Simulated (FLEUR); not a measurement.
# AgAu (R-3m) in FLEUR: a series of runs

The runs below take AgAu through single point, with PBEsol.

All numbers are computed with FLEUR MaX-R8.1 (later development tree); they aren't measurements. Logs are shortened: lines on timing, memory, paths and dates and some standing lists are left out, and cuts for length are marked.

**1. The cell of the first run**

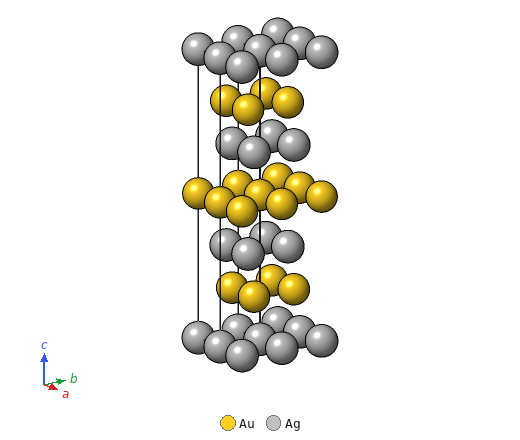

The structure, seen slightly off an axis (gold amber, silver light grey).

The cell comes from a database or a generator and needn't be the stable form of this composition.

**2. Single point, PBEsol, 16.71 Å³/atom (strain component 3 = -0.04)**

The input, inp.xml:

```xml
<?xml version="1.0" encoding="UTF-8" standalone="no"?>
<fleurInput fleurInputVersion="0.39">
   <comment>
      AgAu                                                                                                
   </comment>
   <calculationSetup>
      <cutoffs Kmax="4.39" Gmax="13.6" GmaxXC="13.6" numbands="0"/>
      <scfLoop itmax="60" minDistance="0.00001" maxIterBroyd="15" imix="Anderson" alpha="0.05" precondParam="0.0" spinf="2.0" sdNocoIR="T"/>
      <coreElectrons ctail="T" frcor="F" kcrel="0" coretail_lmax="0"/>
      <xcFunctional name="PBEs" relativisticCorrections="F"/>
      <magnetism jspins="1"/>
      <soc l_soc="F" theta="0.0" phi="0.0" spav="F"/>
      <expertModes spex="0" secvar="F"/>
      <geometryOptimization l_f="T" forcealpha="1.0" forcemix="BFGS" epsdisp="0.0005" epsforce="0.0002"/>
      <ldaU l_linMix="F" mixParam="0.05" spinf="1.0"/>
   </calculationSetup>
   <cell>
      <bzIntegration valenceElectrons="38.0" mode="hist" fermiSmearingEnergy="0.00183747">
         <kPointListSelection listName="default-1"/>
         <!-- k-points included here -->
         <xi:include xmlns:xi="http://www.w3.org/2001/XInclude" href="kpts.xml"> </xi:include>
      </bzIntegration>
      <!-- symmetry operations included here -->
      <xi:include xmlns:xi="http://www.w3.org/2001/XInclude" href="sym.xml"> </xi:include>
      <bulkLattice scale="1.0">
         <bravaisMatrix>
            <row-1>    2.7544418713588628     1.5902777558249404     8.5820313905591181</row-1>
            <row-2>   -2.7544418713588628     1.5902777558249404     8.5820313905591181</row-2>
            <row-3>    0.0000000000000000    -3.1805555118388531     8.5820313905591181</row-3>
         </bravaisMatrix>
      </bulkLattice>
   </cell>
   <atomSpecies>
      <species name="Gold (Au)" element="Au" atomicNumber="79">
         <mtSphere radius="2.23" gridPoints="751" logIncrement="0.018"/>
         <atomicCutoffs lmax="9" lnonsphr="9"/>
         <electronConfig flipSpins="F">
            <coreConfig>(1s1/2) (2s1/2) (2p1/2) (2p3/2) (3s1/2) (3p1/2) (3p3/2) (4s1/2) (3d3/2) (3d5/2) (4p1/2) (4p3/2) (4d3/2) (4d5/2) (4f5/2) (4f7/2)</coreConfig>
            <valenceConfig>(5s1/2) (5p1/2) (5p3/2) (6s1/2) (5d3/2) (5d5/2)</valenceConfig>
            <stateOccupation state="(6s1/2)" spinUp="0.500000" spinDown="0.500000"/>
         </electronConfig>
         <energyParameters s="6" p="6" d="5" f="5"/>
         <lo type="SCLO" l="0" n="5" eDeriv="0"/>
         <lo type="SCLO" l="1" n="5" eDeriv="0"/>
         <lo type="SCLO" l="1" n="5" eDeriv="1"/>
         <lo type="SCLO" l="2" n="5" eDeriv="2"/>
         <lo type="SCLO" l="3" n="5" eDeriv="2"/>
      </species>
      <species name="Silver (Ag)" element="Ag" atomicNumber="47">
         <mtSphere radius="2.44" gridPoints="843" logIncrement="0.015"/>
         <atomicCutoffs lmax="10" lnonsphr="10"/>
         <electronConfig flipSpins="F">
            <coreConfig>(1s1/2) (2s1/2) (2p1/2) (2p3/2) (3s1/2) (3p1/2) (3p3/2) (3d3/2) (3d5/2)</coreConfig>
            <valenceConfig>(4s1/2) (4p1/2) (4p3/2) (5s1/2) (4d3/2) (4d5/2)</valenceConfig>
            <stateOccupation state="(5s1/2)" spinUp="0.500000" spinDown="0.500000"/>
         </electronConfig>
         <energyParameters s="5" p="5" d="4" f="4"/>
         <lo type="SCLO" l="0" n="4" eDeriv="0"/>
         <lo type="SCLO" l="1" n="4" eDeriv="0"/>
         <lo type="SCLO" l="1" n="4" eDeriv="1"/>
         <lo type="SCLO" l="2" n="4" eDeriv="2"/>
         <lo type="SCLO" l="3" n="4" eDeriv="2"/>
      </species>
   </atomSpecies>
   <atomGroups>
      <atomGroup species="Gold (Au)">
         <relPos label="                   1">1.000/2.000 1.000/2.000 1.000/2.000</relPos>
         <force calculate="T" relaxXYZ="TTT"/>
      </atomGroup>
      <atomGroup species="Silver (Ag)">
         <relPos label="                   2">.0000000000 .0000000000 .0000000000</relPos>
         <force calculate="T" relaxXYZ="TTT"/>
      </atomGroup>
   </atomGroups>
   <output dos="F" band="F" slice="F">
      <checks vchk="F" cdinf="F"/>
      <bandDOS minEnergy="-.5*Htr" maxEnergy="0.5*Htr" sigma="0.015" storeEVData="T"/>
      <vacuumDOS vacdos="F" integ="F" star="F" nstars="0" locx1="0.0" locy1="0.0" locx2="0.0" locy2="0.0" nstm="0" tworkf="0.0"/>
      <unfoldingBand unfoldBand="F" supercellX="1" supercellY="1" supercellZ="1"/>
      <plotting iplot="0" polar="F">
         <plot TwoD="T" vec1="  1.0  0.0  0.0" vec2="  0.0  1.0  0.0" vec3="  0.0  0.0  1.0" zero="  0.0  0.0  0.0" file="plot"/>
      </plotting>
      <chargeDensitySlicing numkpt="0" minEigenval="0.0" maxEigenval="0.0" nnne="0" pallst="F"/>
      <specialOutput eonly="F"/>
      <moessbauerParams electricFieldGradient="T" isomerShift="T" coreHyperfine="T" valenceHyperfine="T"/>
      <magneticCircularDichroism mcd="F" energyLo="-10.0" energyUp="0.0"/>
   </output>
  <!-- We include the file relax.xml here to enable relaxations (see documentation) -->
  <xi:include xmlns:xi="http://www.w3.org/2001/XInclude" href="relax.xml"> <xi:fallback/> </xi:include>
</fleurInput>
```

The input, crystal.txt:

```
AgAu
&input cartesian=F /
1.4575878671  0.8415387474  4.5414154352
-1.4575878671  0.8415387474  4.5414154352
0.0000000000  -1.6830774949  4.5414154352
1.8897261246
1.0 1.0 1.0

2
79 0.5000000000  0.5000000000  0.5000000000
47 0.0000000000  0.0000000000  0.0000000000

&kpt div1=9 div2=9 div3=9 gamma=T /
```

Potentials or basis: all-electron, FLAPW.

Run with:

```bash
$ inpgen -f crystal.txt -profile fastHighL
$ # inp.xml edited to the form shown
$ fleur_MPI
```

Log:

```text
Welcome to FLEUR        (www.flapw.de)
      MaX-Release 8.1          (www.max-centre.eu)

 ========== k-point set info ==========
 Selected k-point list: default-1
 k-point list type: mesh
 9 x 9 x 9
 Number of k points: 85

 ------------Calculation Setup---------------------------
 Number of MPI-tasks      :            1
 Number of PE/node        :            1
 Number of OMP-threads    :            1
 Most efficient MPI parallelization for:
           1           5          17          85
 Additional eigenvalue parallelization possible
 Number of basis functions:          403
 Approximate size of matrices (H+S) per k-point:         0.002 GB
 --------------------------------------------------------
 Iteration:     1   Distance:      14.44928617 me/bohr^3
 Iteration:     2   Distance:      12.70979897 me/bohr^3
 Iteration:     3   Distance:       5.56251031 me/bohr^3
 Iteration:     4   Distance:       2.34808713 me/bohr^3
 Iteration:     5   Distance:       1.69572678 me/bohr^3
 Iteration:     6   Distance:       0.68870043 me/bohr^3
 Iteration:     7   Distance:       0.66835767 me/bohr^3
 Iteration:     8   Distance:       0.20518183 me/bohr^3
 Iteration:     9   Distance:       0.04951019 me/bohr^3
 Iteration:    10   Distance:       0.03827701 me/bohr^3
 Iteration:    11   Distance:       0.00376054 me/bohr^3
 Iteration:    12   Distance:       0.00085698 me/bohr^3
 Iteration:    13   Distance:       0.00069774 me/bohr^3
 Iteration:    14   Distance:       0.00013338 me/bohr^3
 Iteration:    15   Distance:       0.00002910 me/bohr^3
 Iteration:    16   Distance:       0.00002636 me/bohr^3
 Iteration:    17   Distance:       0.00001257 me/bohr^3
 Iteration:    18   Distance:       0.00000722 me/bohr^3

 ********************************************************************
 Run finished successfully
 Stop message:
   Structural relaxation: Done
 ********************************************************************
```

Wall time 3.4 min (1 thread of Arm Neoverse V2, shared host); peak memory 0.08 GiB.

What came out:

```yaml
Free_energy: -662800.5248 eV
Band_gap_on_the_k_mesh: none (metal or under the smearing width)
Valence_electrons_inside_the_program's_atomic_spheres: Au 16.52; Ag 17.64 (radii Au 2.23, Ag 2.44 bohr)
```

**3. Single point, PBEsol, 17.06 Å³/atom (strain component 3 = -0.02)**

inp.xml: that of step 2 with these lines changed.

```diff
@@ -26,5 +26,5 @@
          <bravaisMatrix>
-            <row-1>    2.7544418713588628     1.5902777558249404     8.5820313905591181</row-1>
-            <row-2>   -2.7544418713588628     1.5902777558249404     8.5820313905591181</row-2>
-            <row-3>    0.0000000000000000    -3.1805555118388531     8.5820313905591181</row-3>
+            <row-1>    2.7544418713588628     1.5902777558249404     8.7608237110697846</row-1>
+            <row-2>   -2.7544418713588628     1.5902777558249404     8.7608237110697846</row-2>
+            <row-3>    0.0000000000000000    -3.1805555118388531     8.7608237110697846</row-3>
          </bravaisMatrix>
@@ -34,3 +34,3 @@
       <species name="Gold (Au)" element="Au" atomicNumber="79">
-         <mtSphere radius="2.23" gridPoints="751" logIncrement="0.018"/>
+         <mtSphere radius="2.23" gridPoints="761" logIncrement="0.017"/>
          <atomicCutoffs lmax="9" lnonsphr="9"/>
```

The input, crystal.txt:

```
AgAu
&input cartesian=F /
1.4575878671  0.8415387474  4.6360282567
-1.4575878671  0.8415387474  4.6360282567
0.0000000000  -1.6830774949  4.6360282567
1.8897261246
1.0 1.0 1.0

2
79 0.5000000000  0.5000000000  0.5000000000
47 0.0000000000  0.0000000000  0.0000000000

&kpt div1=9 div2=9 div3=9 gamma=T /
```

Potentials or basis: all-electron, FLAPW.

Run with:

```bash
$ inpgen -f crystal.txt -profile fastHighL
$ # inp.xml edited to the form shown
$ fleur_MPI
```

Run time: 3.5 min. Hardware: 1 thread of Arm Neoverse V2, shared host; peak memory 0.08 GiB.

The run converged. Its results:

- Free energy: -662800.5416 eV
- Band gap on the k mesh: none (metal or under the smearing width)
- Valence electrons inside the program's atomic spheres: Au 16.51; Ag 17.61 (radii Au 2.23, Ag 2.44 bohr)
